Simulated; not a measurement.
**Mg$_{3}$Si$_{2}$H$_{4}$O$_{9}$: band-structure calculation (part 2 of 2)**

The same run, continued: Mg$_{3}$Si$_{2}$H$_{4}$O$_{9}$ (P31m, 18 atoms in the cell); DFT, HSE06, plane waves, PAW, no spin polarisation; cutoff 420 eV, 6×6×2 k-mesh, fixed occupations. The structure derives from a Materials Project entry. The geometry comes from this level: r2scan-rvv10.

Geometry of the input (Å; fractional positions):
```
5.3019  0.0000  0.0000
-2.6509  4.5916  0.0000
0.0000  0.0000  7.2159
Mg 0.3316  0.0000  0.4594
Mg 0.0000  0.3316  0.4594
Mg 0.6684  0.6684  0.4594
Si 0.3333  0.6667  0.0757
Si 0.6667  0.3333  0.0757
H  0.0000  0.0000  0.1703
H  0.3473  0.3473  0.7265
H  -0.0000  0.6527  0.7265
H  0.6527  0.0000  0.7265
O  0.0000  0.0000  0.3031
O  0.3333  0.6667  0.2965
O  0.6667  0.3333  0.2965
O  0.5076  0.0000  0.9919
O  0.0000  0.5076  0.9919
O  0.4924  0.4924  0.9919
O  0.6656  0.0000  0.5937
O  -0.0000  0.6656  0.5937
O  0.3344  0.3344  0.5937
```

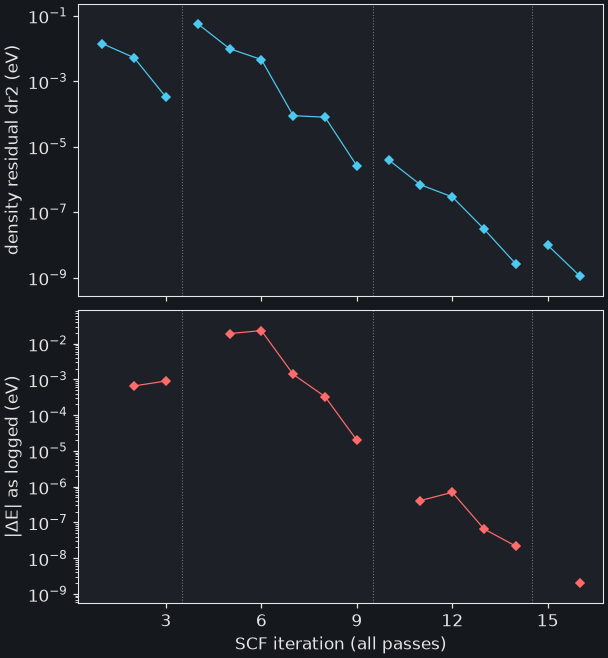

**Figure 1.** Convergence of the self-consistent field: density residual dr2 and size of the energy change against the SCF iteration. The run starts with a semilocal functional; after that each stretch between dotted lines is one SCF of the hybrid functional between two exact rebuilds of the exchange operator by the outer loop. Early passes are stopped at a loose threshold. The passes take 3, 6, 5 and 2 iterations.

```
hybrid outer 3: dexx = +7.178e-10 eV, tail = 2.44e-9 eV, Δε = 4.97e-5 eV (about 2.02e-5 eV left of the loop's levels), ΔF = 9.77e-5 eV/Å (tail 1.36e-4)
NSCF: frozen V_eff on 7 k-points
hybrid SCF converged: 3 outer / 13 inner (+3 warm-up), last move |dexx| = 7.18e-10 eV, tail = 2.44e-9 eV
Stability not checked: this state was not tested for a lower state beside it, because the functional holds exact exchange (a hybrid, or Hartree-Fock), whose exchange loop this test does not read (fock_operator; see scf.lower_state_search)
Free energy (F): -12232.504921 eV
Frozen-core exchange: fock
Harris-Foulkes:  -12232.504921 eV  (|F-HF|=8.46e-10)
Internal energy: -12232.504921 eV  (E = F + TS)
E sigma→0 (E₀):  -12232.504921 eV
Fermi energy:    2.569418 eV
--- Per-component energies (eV) ---
  E_band       = -1466.330270
  E_kinetic    = 1992.562305
  E_local      = -10173.259717  (includes V_loc(G=0)·N_el)
  E_nonlocal   = 760.357430
  E_hartree    = 3861.343696
  E_xc         = -730.463760
  E_vxc        = -888.269804  (∫ρ·V_xc dr)
  E_exx        = -353.739502  (= α·E_x^exact, valence–valence)
  E_paw        = -3158.170191  (= ΣΔE_a)
  E_vpaw       = -172.948206  (= ΣTr[D̂ρ^β])
  E_aug_tail   = 0.017635  (compensation charges beyond the density's cutoff)
  E_ewald      = -4430.690007
  E_core_change = -0.462815  (= ΣΔE_core)
  E_smearing   = -0.000000  (= −TS)
  E_closure    = 0.000004  (closes the sum)
  Σ components = -12232.504921   (vs F -12232.504921, Δ=0.00e0)
--- Forces (eV/Å), atoms counted from 1 ---
  atom   1  Mg    -0.01794110     0.00000000     0.02182714
  atom   2  Mg     0.00897055    -0.01553745     0.02182714
  atom   3  Mg     0.00897055     0.01553745     0.02182714
  atom   4  Si    -0.00000000    -0.00000000     0.07783823
  atom   5  Si     0.00000000    -0.00000000     0.07783823
  atom   6  H     -0.00000000     0.00000000     0.26740147
  atom   7  H     -0.00315571    -0.00546584    -0.20988594
  atom   8  H     -0.00315571     0.00546584    -0.20988594
  atom   9  H      0.00631141     0.00000000    -0.20988594
  atom  10  O     -0.00000000     0.00000000    -0.18276868
  atom  11  O     -0.00000000     0.00000000    -0.16487911
  atom  12  O     -0.00000000     0.00000000    -0.16487911
  atom  13  O      0.01138703     0.00000000     0.06249691
  atom  14  O     -0.00569352     0.00986146     0.06249691
  atom  15  O     -0.00569352    -0.00986146     0.06249691
  atom  16  O     -0.01659558    -0.00000000     0.15533349
  atom  17  O      0.00829779    -0.01437220     0.15533349
  atom  18  O      0.00829779     0.01437220     0.15533349
  max |Σ_I F_I| component: 1.34e-4 eV/Å
--- Stress (GPa, compression-positive) ---
        1.118783       0.000000       0.000000
        0.000000       1.118783       0.000000
        0.000000       0.000000       0.317008
  P = ⅓ Tr σ = 0.8515 GPa (8.515 kbar)
--- Band table (eV; the first three rows and the last of 14) ---
  k-point 0: bands = ["-73.2461", "-73.2413", "-73.2413", "-38.1746", "-38.1746", "-38.1730", "-38.1710", "-38.1579", "-38.1504", "-38.1504", "-38.1323", "-38.1323", "-19.1067", "-17.3355", "-17.3355", "-16.7202", "-16.1437", "-16.1350", "-16.0347", "-15.8127", "-15.8127", "-7.6269", "-3.8173", "-3.7696", "-3.7696", "-3.1104", "-2.6981", "-2.6981", "-2.3360", "-1.7120", "-1.1824", "-1.1824", "-0.5677", "-0.5677", "0.1250", "0.1250", "0.2405", "0.6118", "0.6118", "0.9448", "0.9459", "1.2173", "1.2173", "1.4448", "1.8526", "1.8526", "2.5667", "2.5667", "8.8493", "11.7212", "12.4884", "12.8987", "13.0012", "13.5223", "13.5223", "14.0460"]
  k-point 1: bands = ["-73.2461", "-73.2413", "-73.2413", "-38.1746", "-38.1746", "-38.1730", "-38.1710", "-38.1579", "-38.1504", "-38.1504", "-38.1323", "-38.1323", "-19.0980", "-17.3349", "-17.3349", "-16.8085", "-16.1349", "-16.1093", "-15.9793", "-15.8138", "-15.8138", "-7.6313", "-4.3509", "-3.7893", "-3.7893", "-2.7037", "-2.4655", "-2.4655", "-1.6607", "-1.5938", "-1.5804", "-1.5804", "-0.5278", "-0.4896", "-0.4896", "0.0264", "0.0264", "0.8720", "0.9239", "0.9239", "0.9914", "1.1288", "1.1288", "1.4437", "1.8476", "1.8476", "2.5694", "2.5694", "9.5086", "11.2036", "11.7895", "13.0858", "13.3867", "13.4232", "13.4232", "14.1008"]
  k-point 2: bands = ["-73.2457", "-73.2415", "-73.2414", "-38.1818", "-38.1794", "-38.1660", "-38.1623", "-38.1557", "-38.1508", "-38.1507", "-38.1366", "-38.1333", "-19.0267", "-17.4895", "-17.3384", "-16.6696", "-16.1247", "-16.1171", "-16.0593", "-15.8339", "-15.8253", "-7.3890", "-3.9643", "-3.7405", "-3.6572", "-3.0698", "-2.7773", "-2.7456", "-2.3072", "-1.9047", "-1.1994", "-1.1025", "-0.7046", "-0.5280", "0.0961", "0.2208", "0.2380", "0.6225", "0.6684", "0.8420", "0.9760", "1.2482", "1.4142", "1.4350", "1.6920", "1.8187", "2.2956", "2.5238", "9.2396", "11.9493", "12.6740", "12.9522", "13.1995", "13.4914", "13.6220", "13.9994"]
  k-point 13: bands = ["-73.2430", "-73.2428", "-73.2428", "-38.1767", "-38.1767", "-38.1764", "-38.1557", "-38.1557", "-38.1518", "-38.1453", "-38.1392", "-38.1392", "-18.3561", "-18.3561", "-17.3562", "-16.3664", "-16.2904", "-16.2904", "-15.9070", "-15.8595", "-15.8595", "-5.6273", "-5.6273", "-3.4163", "-3.3250", "-3.3250", "-3.0516", "-2.4042", "-1.9639", "-1.9639", "-1.6516", "-1.0151", "-0.8803", "-0.8803", "-0.0633", "-0.0633", "0.4344", "0.4344", "0.6008", "1.0277", "1.1230", "1.1230", "1.1246", "1.5204", "1.5204", "2.1747", "2.2430", "2.2430", "11.4389", "12.1260", "12.1260", "12.6304", "13.4130", "13.4130", "14.7400", "14.7400"]
```

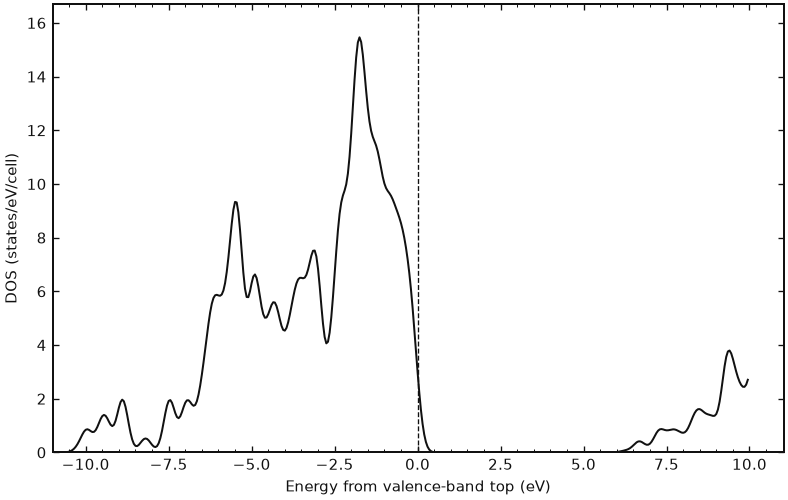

**Figure 2.** Density of states (the curve is built from the levels of the k mesh with Gaussians 0.4 eV wide, which also blur the band edges), with energies from the valence-band top. There is a gap of 6.28 eV on the k-point mesh. Small ripples come from the finite k-point mesh.

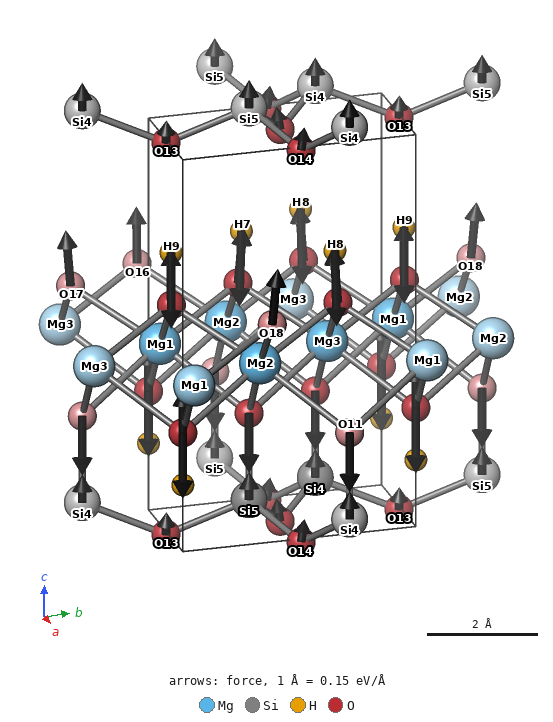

**Figure 3.** Forces on the atoms as black arrows (ball-and-stick view of the cell of the calculation, seen at an oblique angle; neighbours outside the cell are drawn fainter; atoms are numbered from 1 in the order of the input). The largest act on H6 (0.27 eV/Å); H7, H8, H9 (0.21 eV/Å); O10 (0.18 eV/Å); O11, O12 (0.16 eV/Å), among others. The geometry is not a stationary point of this energy.

The HSE06 single point behind this (18 atoms in its input) took 80 s on one NVIDIA H100 GPU, with 2 threads of AMD EPYC 7R13 (Zen 3). The host was shared, and the program was a development build.
